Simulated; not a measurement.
Nudged elastic band of Sn₄S₈F (charge −1) (part 2 of 2)

Continued. System: Sn₄S₈F (defect cell, 13 atoms in the cell, total charge −1). Method: DFT PBE, scalar-relativistic, plane waves, PAW, no spin polarisation; cutoff 420 eV, 2×2×2 k-mesh, Gaussian smearing of 0.02 eV. The structure derives from a Materials Project entry. It belongs to a series of runs on one base structure; here: climbing-image band for the jump of F by 2.66 A.

Geometry of the input (Å; fractional positions):
```
0.0000  0.0000  -6.8277
7.4062  0.0000  0.0000
-3.7031  -6.4140  0.0000
Sn 0.0076  -0.0004  0.5004
Sn 0.0076  0.5020  0.5004
Sn 0.0076  -0.0004  -0.0020
Sn -0.0053  0.5004  -0.0004
S  0.7835  0.8434  0.1712
S  0.7836  0.3291  0.1709
S  0.7935  0.8338  0.6662
S  0.7835  0.3289  0.6566
S  0.2237  0.1671  0.3329
S  0.2135  0.6618  0.3225
S  0.2135  0.1774  0.8381
S  0.2134  0.6618  0.8382
F  0.3838  0.8334  0.6666
```

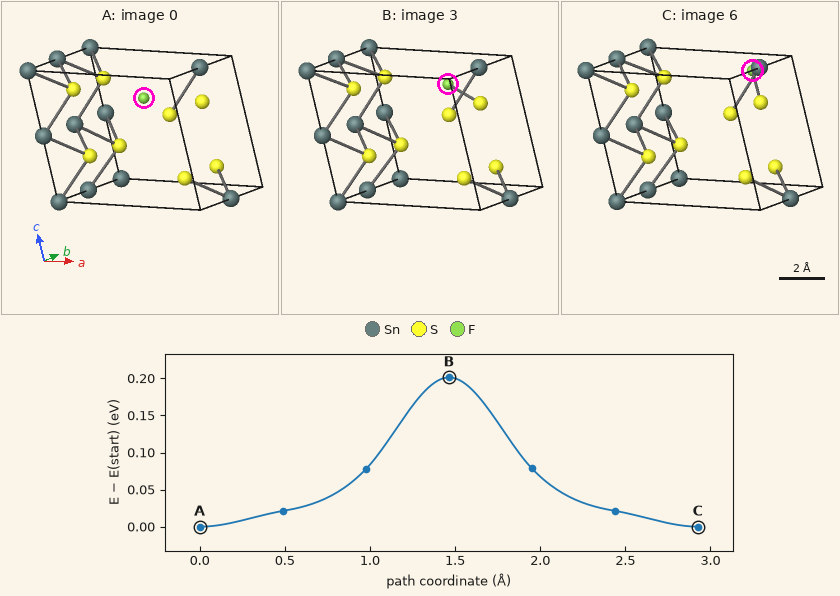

*Images of the last band (counted from 0; ball-and-stick, simulation cell, seen slightly off an axis), with the moving atom and its periodic copies ringed, above the energy along the path; the line is a cubic interpolation that uses the forces.*

The highest image is number 3, 0.201 eV above the start and 0.201 eV above the end (the climbing image); start and end have the same energy. The path is 2.92 Å long, and F13 moves most (2.66 Å). The band converged in 5 iterations.

```
SCF converged after 6 iterations
Free energy (F): -32118.078947 eV
Harris-Foulkes:  -32118.078947 eV  (|F-HF|=7.28e-9)
Internal energy: -32118.078868 eV  (E = F + TS)
E sigma→0 (E₀):  -32118.078907 eV
Entropy (-TS):   -0.000079 eV (-0.006 meV/atom)
Fermi energy:    5.716422 eV
--- Per-component energies (eV) ---
  E_band       = -677.542742
  E_kinetic    = 1815.027796
  E_local      = -8420.082292  (includes V_loc(G=0)·N_el)
  E_nonlocal   = 181.739842
  E_hartree    = 4246.376668
  E_xc         = -2386.376878
  E_vxc        = -1186.779929  (∫ρ·V_xc dr)
  E_paw        = -21569.978110  (= ΣΔE_a)
  E_vpaw       = -1560.202835  (= ΣTr[D̂ρ^β])
  E_aug_tail   = 0.002044  (compensation charges beyond the density's cutoff)
  E_ewald      = -5984.787937
  E_smearing   = -0.000079  (= −TS)
  E_closure    = 0.000000  (closes the sum)
  E_deformation_potential = -11.423066  (in the stress; not in F)
  Σ components = -32118.078947   (vs F -32118.078947, Δ=0.00e0)
--- Forces (eV/Å), atoms counted from 1 ---
  atom   1  Sn    -0.00060480    -0.00114177    -0.00006802
  atom   2  Sn     0.00726582    -0.00389987    -0.00988330
  atom   3  Sn     0.00061896     0.00096897     0.00009423
  atom   4  Sn    -0.00719085     0.00445210     0.01050280
  atom   5  S      0.00232242    -0.00149892    -0.00195643
  atom   6  S      0.00408172    -0.00206131    -0.00048301
  atom   7  S      0.00072265     0.00073014     0.00003203
  atom   8  S      0.00370961    -0.00236901    -0.00014354
  atom   9  S     -0.00280506     0.00144062     0.00175834
  atom  10  S     -0.00428608     0.00135471     0.00018432
  atom  11  S      0.00027655     0.00089137    -0.00070072
  atom  12  S     -0.00345857     0.00309071     0.00050881
  atom  13  F     -0.00064379    -0.00194231     0.00018407
  max |Σ_I F_I| component: 2.96e-5 eV/Å
--- Band table (eV; the first three rows and the last of 8) ---
  k-point 0: bands = ["-16.5694", "-16.5487", "-16.5116", "-16.5066", "-16.4931", "-16.4761", "-16.4604", "-16.4592", "-16.4553", "-16.4490", "-16.2505", "-16.2489", "-16.2131", "-16.2000", "-16.1913", "-16.1730", "-16.1563", "-16.1550", "-16.1537", "-16.1456", "-14.8955", "-8.8650", "-7.3130", "-7.1891", "-7.0387", "-6.9696", "-6.7785", "-6.5375", "-6.4468", "-2.3954", "-2.2213", "-2.1105", "-0.5566", "0.0613", "0.2085", "0.2524", "1.7993", "2.1401", "2.1910", "2.2012", "2.4270", "2.5099", "2.5809", "3.3575", "3.4575", "3.8364", "4.0425", "4.0695", "4.0853", "4.0991", "4.1714", "4.2191", "4.2970", "4.3738", "4.4359", "5.2856", "5.9444", "5.9456", "6.4875", "6.6063", "8.1407", "8.9215", "9.0855", "9.1410", "9.5843", "9.9969", "10.4942", "10.7059", "10.8111"]
  k-point 1: bands = ["-16.5388", "-16.5341", "-16.5237", "-16.5206", "-16.4795", "-16.4753", "-16.4658", "-16.4636", "-16.4566", "-16.4559", "-16.2310", "-16.2303", "-16.2272", "-16.2259", "-16.1771", "-16.1768", "-16.1655", "-16.1652", "-16.1534", "-16.1530", "-14.8954", "-8.2674", "-8.2036", "-7.3177", "-7.2069", "-6.7891", "-6.7533", "-6.4447", "-6.4127", "-2.1400", "-2.1026", "-1.0136", "-0.8687", "0.5223", "0.7024", "1.0119", "1.2899", "1.4120", "1.4253", "2.1832", "2.2606", "2.4552", "2.6967", "2.7369", "2.8523", "2.8937", "3.0094", "3.3975", "3.6555", "4.0647", "4.0760", "4.2262", "4.2759", "4.3053", "4.4571", "5.6753", "6.8564", "6.8735", "6.9831", "7.2613", "9.0091", "9.1527", "10.3001", "10.4226", "10.5059", "10.6115", "10.6947", "10.7422", "10.9889"]
  k-point 2: bands = ["-16.5629", "-16.5448", "-16.5056", "-16.5050", "-16.4917", "-16.4732", "-16.4565", "-16.4557", "-16.4529", "-16.4489", "-16.2567", "-16.2553", "-16.2189", "-16.2015", "-16.1930", "-16.1771", "-16.1572", "-16.1567", "-16.1567", "-16.1496", "-14.8954", "-8.2747", "-8.2128", "-7.2952", "-7.1015", "-6.8001", "-6.6906", "-6.6672", "-6.3965", "-2.0569", "-1.8751", "-1.0809", "-1.0682", "0.6653", "0.7303", "1.1681", "1.2022", "1.3622", "1.4572", "1.6119", "2.2190", "2.3855", "2.6286", "2.6979", "2.9822", "3.0080", "3.1338", "3.4973", "3.6935", "4.0405", "4.1069", "4.1446", "4.3178", "4.4140", "4.4676", "5.5091", "6.9140", "7.0125", "7.0475", "7.2531", "9.0600", "9.2372", "10.5064", "10.5071", "10.5301", "10.5939", "10.6287", "10.6371", "10.8945"]
  k-point 7: bands = ["-16.5392", "-16.5341", "-16.5236", "-16.5206", "-16.4794", "-16.4753", "-16.4659", "-16.4636", "-16.4565", "-16.4559", "-16.2311", "-16.2303", "-16.2272", "-16.2259", "-16.1771", "-16.1768", "-16.1655", "-16.1652", "-16.1534", "-16.1530", "-14.8939", "-8.2495", "-8.2366", "-7.2441", "-7.2220", "-6.8414", "-6.7199", "-6.4746", "-6.4335", "-2.1386", "-2.0630", "-1.0092", "-0.8804", "0.5736", "0.6658", "0.9646", "1.3360", "1.3503", "1.5428", "1.9936", "2.1210", "2.1864", "2.7202", "2.9389", "2.9612", "3.2204", "3.4329", "3.5671", "3.5738", "3.8277", "4.0665", "4.1460", "4.1589", "4.2653", "4.4014", "5.6059", "6.7608", "6.9039", "7.1232", "7.2392", "9.3134", "9.3498", "9.8015", "9.8485", "10.4735", "10.5507", "10.6877", "10.7178", "10.9119"]
this run last wrote the band of iteration 5 to [file]
--- NEB band (7 images, 5 band iterations, 239 SCF iterations) ---
  forward barrier  = 0.201265 eV
  backward barrier = 0.201265 eV
  lagrangian_above_aufbau_ev (what the smearing adds, to first order; not taken off the barriers): saddle image -0.000008 eV, end points -0.000000 and -0.000000 eV
  climbing image's point = of an order that was not read
  energies are F+E_penalty+E_count in eV, relative to image 0
  image     s (Å)  Δ vs image 0  max|band force component| (eV/Å)
      0    0.0000      0.000000                                 —
      1    0.4884      0.021211                          2.527e-2
      2    0.9767      0.077707                          3.724e-2
  *   3    1.4650      0.201265                          1.051e-2
      4    1.9515      0.078453                          3.637e-2
      5    2.4380      0.021393                          2.474e-2
      6    2.9246     -0.000000                                 —
  climbing-image geometry (image 3):
  cell:  # Å, volume = 324.3398 Å³
    - [0.0, 0.0, -6.8276762004]
    - [7.406249828, 0.0, 0.0]
    - [-3.703124914, -6.4140004978, 0.0]
  atoms:
    - { symbol: Sn, position: [-1.735817382174843e-5, 0.0005879801035347243, 0.5030531250536654] }
    - { symbol: Sn, position: [0.011381959480309121, 0.5016630918703316, 0.5004853290513781] }
    - { symbol: Sn, position: [-3.7466312180365586e-6, 0.0005887017909831985, -0.003124584936935151] }
    - { symbol: Sn, position: [-0.011328485765942016, 0.49953691700863656, -0.0005771565434821007] }
    - { symbol: S, position: [0.7816735235539647, 0.8343702693203854, 0.1668588887141158] }
    - { symbol: S, position: [0.7799718757025611, 0.3267752678600113, 0.17113099094076978] }
    - { symbol: S, position: [0.787681689955739, 0.8152354180837469, 0.6572818340471037] }
    - { symbol: S, position: [0.7799401028524694, 0.32676235049740604, 0.6549453191389902] }
    - { symbol: S, position: [0.21831689611053412, 0.16683844475384413, 0.33309623765642105] }
    - { symbol: S, position: [0.2200790460560948, 0.6744383152139802, 0.32872855894167] }
    - { symbol: S, position: [0.21228919916183303, 0.1858872053193902, 0.8425998814621178] }
    - { symbol: S, position: [0.22005519774324028, 0.6744185397228915, 0.8450053210580613] }
    - { symbol: F, position: [0.49996009995423646, 1.0003797201548585, 0.750568853316124] }
```

The last band as extended XYZ (Å, eV, eV/Å):
```
13
Lattice="0.0000 0.0000 -6.8277 7.4062 0.0000 0.0000 -3.7031 -6.4140 0.0000" Properties=species:S:1:pos:R:3:forces:R:3 image=0 energy=-32118.28021
Sn   -1.8564   -3.2098   -0.0520    0.0015   0.0005  -0.0004
Sn    1.8650   -3.2097   -0.0516    0.0012   0.0004   0.0004
Sn    0.0044    0.0127   -0.0516    0.0011   0.0021   0.0007
Sn    3.7077    0.0028    0.0359    0.0002  -0.0009  -0.0016
S     5.6126   -1.0978   -5.3498    0.0013   0.0019  -0.0006
S     1.8045   -1.0965   -5.3498   -0.0053  -0.0014  -0.0005
S     3.7078   -4.2732   -5.4180   -0.0012  -0.0022  -0.0006
S     0.0043   -4.2116   -5.3498    0.0006   0.0005   0.0000
S     0.0050   -2.1353   -1.5271   -0.0020  -0.0007   0.0035
S     3.7074   -2.0688   -1.4575   -0.0001   0.0006  -0.0015
S    -1.7896   -5.3758   -1.4576   -0.0002  -0.0014  -0.0004
S     1.7976   -5.3761   -1.4573    0.0020  -0.0001   0.0006
F     3.7039   -4.2755   -2.6202    0.0010   0.0006   0.0005
13
Lattice="0.0000 0.0000 -6.8277 7.4062 0.0000 0.0000 -3.7031 -6.4140 0.0000" Properties=species:S:1:pos:R:3:forces:R:3 image=1 energy=-32118.25900
Sn   -1.8560   -3.2131   -0.0601    0.0149  -0.0044   0.0010
Sn    1.8556   -3.2052   -0.0618    0.0099  -0.0059   0.0243
Sn    0.0067    0.0132   -0.0602    0.0109  -0.0111   0.0014
Sn    3.6876    0.0131    0.0462    0.0007  -0.0006  -0.0035
S     5.5498   -1.0620   -5.3743    0.0029  -0.0017  -0.0117
S     1.7520   -1.1206   -5.3409    0.0062  -0.0003  -0.0035
S     3.6864   -4.2621   -5.4307    0.0114  -0.0068  -0.0124
S    -0.0015   -4.1578   -5.3408    0.0034  -0.0052  -0.0037
S    -0.0023   -2.1327   -1.5372   -0.0091   0.0056   0.0015
S     3.7165   -2.1012   -1.4782   -0.0120  -0.0021  -0.0061
S    -1.7557   -5.3963   -1.4769   -0.0065   0.0040   0.0050
S     1.8299   -5.3688   -1.4781   -0.0041   0.0115  -0.0065
F     4.1138   -4.5096   -2.7194   -0.0288   0.0170   0.0141
13
Lattice="0.0000 0.0000 -6.8277 7.4062 0.0000 0.0000 -3.7031 -6.4140 0.0000" Properties=species:S:1:pos:R:3:forces:R:3 image=2 energy=-32118.20251
Sn   -1.8593   -3.2185   -0.0445    0.0251   0.0001  -0.0250
Sn    1.8456   -3.1999   -0.0660   -0.0061   0.0036   0.0350
Sn    0.0092    0.0178   -0.0446    0.0124  -0.0224  -0.0246
Sn    3.6793    0.0175    0.0795   -0.0098   0.0060  -0.0019
S     5.5326   -1.0526   -5.3649    0.0099  -0.0056  -0.0459
S     1.7234   -1.1242   -5.3205   -0.0068  -0.0227  -0.0126
S     3.6543   -4.2440   -5.4258    0.0647  -0.0371  -0.0455
S    -0.0132   -4.1319   -5.3202    0.0162   0.0174  -0.0128
S    -0.0145   -2.1263   -1.5245   -0.0175   0.0103  -0.0204
S     3.7278   -2.1404   -1.4921   -0.0291  -0.0407  -0.0131
S    -1.7274   -5.4134   -1.5130    0.0257  -0.0152  -0.0214
S     1.8689   -5.3597   -1.4918    0.0199   0.0452  -0.0132
F     4.4644   -4.7167   -2.9901   -0.1045   0.0609   0.2016
13
Lattice="0.0000 0.0000 -6.8277 7.4062 0.0000 0.0000 -3.7031 -6.4140 0.0000" Properties=species:S:1:pos:R:3:forces:R:3 image=3 energy=-32118.07895
Sn   -1.8585   -3.2266    0.0001   -0.0006  -0.0011  -0.0001
Sn    1.8621   -3.2101   -0.0777    0.0073  -0.0039  -0.0099
Sn    0.0159    0.0200    0.0000    0.0006   0.0010   0.0001
Sn    3.7018    0.0037    0.0773   -0.0072   0.0045   0.0105
S     5.5617   -1.0702   -5.3370    0.0023  -0.0015  -0.0020
S     1.7865   -1.0976   -5.3254    0.0041  -0.0021  -0.0005
S     3.6038   -4.2158   -5.3780    0.0007   0.0007   0.0000
S    -0.0053   -4.2008   -5.3252    0.0037  -0.0024  -0.0001
S     0.0022   -2.1365   -1.4906   -0.0028   0.0014   0.0018
S     3.7777   -2.1085   -1.5026   -0.0043   0.0014   0.0002
S    -1.7435   -5.4044   -1.4494    0.0003   0.0009  -0.0007
S     1.8658   -5.4199   -1.5025   -0.0035   0.0031   0.0005
F     4.6296   -4.8141   -3.4136   -0.0006  -0.0019   0.0002
13
Lattice="0.0000 0.0000 -6.8277 7.4062 0.0000 0.0000 -3.7031 -6.4140 0.0000" Properties=species:S:1:pos:R:3:forces:R:3 image=4 energy=-32118.20176
Sn   -1.8517   -3.2245    0.0446   -0.0133   0.0221   0.0243
Sn    1.8845   -3.2239   -0.0800    0.0101  -0.0053   0.0025
Sn    0.0168    0.0118    0.0444   -0.0262   0.0003   0.0244
Sn    3.7182   -0.0067    0.0656    0.0056  -0.0031  -0.0341
S     5.5780   -1.0806   -5.3035    0.0175  -0.0103   0.0208
S     1.8359   -1.0662   -5.3359    0.0297   0.0396   0.0129
S     3.5873   -4.2075   -5.3148   -0.0254   0.0143   0.0220
S    -0.0087   -4.2609   -5.3357   -0.0201  -0.0454   0.0130
S     0.0309   -2.1539   -1.4630   -0.0094   0.0056   0.0460
S     3.8403   -2.0825   -1.5076    0.0071   0.0225   0.0127
S    -1.7936   -5.3763   -1.4021   -0.0641   0.0373   0.0463
S     1.8738   -5.4884   -1.5074   -0.0162  -0.0178   0.0127
F     4.7965   -4.9100   -3.8352    0.1047  -0.0599  -0.2038
13
Lattice="0.0000 0.0000 -6.8277 7.4062 0.0000 0.0000 -3.7031 -6.4140 0.0000" Properties=species:S:1:pos:R:3:forces:R:3 image=5 energy=-32118.25882
Sn   -1.8494   -3.2202    0.0603   -0.0113   0.0111  -0.0017
Sn    1.8761   -3.2203   -0.0466   -0.0008   0.0004   0.0040
Sn    0.0133    0.0061    0.0602   -0.0154   0.0041  -0.0016
Sn    3.7080   -0.0020    0.0613   -0.0101   0.0058  -0.0238
S     5.5658   -1.0746   -5.2906    0.0095  -0.0054  -0.0012
S     1.8471   -1.1055   -5.3496    0.0121   0.0021   0.0061
S     3.6156   -4.2247   -5.3504    0.0065  -0.0037  -0.0050
S     0.0300   -4.2527   -5.3494    0.0043  -0.0114   0.0059
S     0.0141   -2.1453   -1.4533   -0.0028   0.0016   0.0117
S     3.8121   -2.0863   -1.4872   -0.0062   0.0002   0.0037
S    -1.8259   -5.3589   -1.3970   -0.0117   0.0067   0.0125
S     1.8620   -5.4638   -1.4872   -0.0034   0.0049   0.0036
F     5.1481   -5.1102   -4.1070    0.0291  -0.0163  -0.0141
13
Lattice="0.0000 0.0000 -6.8277 7.4062 0.0000 0.0000 -3.7031 -6.4140 0.0000" Properties=species:S:1:pos:R:3:forces:R:3 image=6 energy=-32118.28021
Sn   -1.8472   -3.2200    0.0516    0.0010  -0.0008  -0.0004
Sn    1.8563   -3.2096   -0.0359   -0.0007  -0.0006   0.0016
Sn    0.0132    0.0026    0.0516    0.0024   0.0001  -0.0007
Sn    3.6983    0.0028    0.0520    0.0012  -0.0011   0.0004
S     5.5596   -1.0720   -5.3006   -0.0016   0.0014  -0.0035
S     1.8559   -1.1381   -5.3701   -0.0013  -0.0006   0.0004
S     3.6492   -4.2448   -5.3704    0.0009  -0.0018  -0.0006
S     0.0621   -4.2451   -5.3701    0.0005   0.0004   0.0015
S    -0.0473   -2.1110   -1.4778   -0.0038   0.0039   0.0006
S     3.7611   -2.1095   -1.4779    0.0007  -0.0003   0.0000
S    -1.8468   -5.3477   -1.4097   -0.0025  -0.0001   0.0006
S     1.8556   -5.4096   -1.4779    0.0023  -0.0002   0.0006
F     5.5555   -5.3454   -4.2075    0.0010  -0.0005  -0.0005
```

Time and hardware: a run of the PBE path search behind this (13 atoms in its input) took 86 s of wall time on 4 threads of Arm Neoverse V2, with a peak memory of 1.6 GiB. Command: `dft run input.yaml --threads 4 --pin off --max-ram 8192MiB --backend cpu --events-out ev --progress --plain --runs-dir out`. The host was shared, and the program was a development build.
